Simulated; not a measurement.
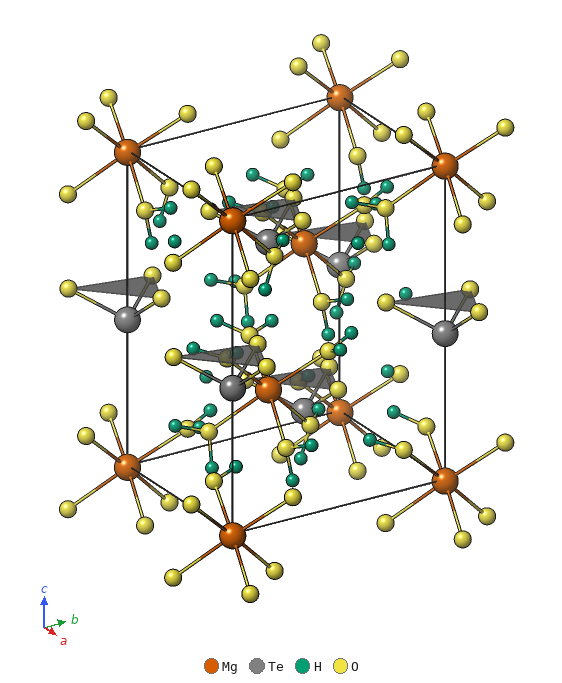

Polyhedral model, viewed slightly off an axis. The outline marks the conventional unit cell. Some neighbours outside the box are added.

Lattice: a = 9.047 Å, b = 9.047 Å, c = 9.034 Å, α = 90.00°, β = 90.00°, γ = 120.00°.

The composition is MgTeH$_{12}$O$_{9}$.

Q: What are the crystal system and the lattice centring?

A: Rhombohedral (trigonal R) lattice; the crystal system is trigonal.

Q: To which atoms is each Te bonded?

A: Three O in a trigonal pyramidal arrangement at about 1.9 Å.

Q: Which atoms are bonded to H?

A: Each H has one O at about 1.0 Å.

It goes back to a structure listed in the Materials Project. Earlier steps of the study may have refined or changed the cell and positions. It went into a calculation with the program.

At this level of theory the cell isn't at rest (force components up to 0.9 eV/Å), so its distances can differ from those at equilibrium, the more so the softer the solid.

The run behind this (23 atoms in its input) took 66 s (wall time) on one thread of Arm Neoverse V2. The command was `dft run input.yaml --threads 1 --pin off --max-ram 2560MiB --backend cpu --events-out ev --progress --plain --runs-dir out`. The host was shared with other jobs. The program was a development build.
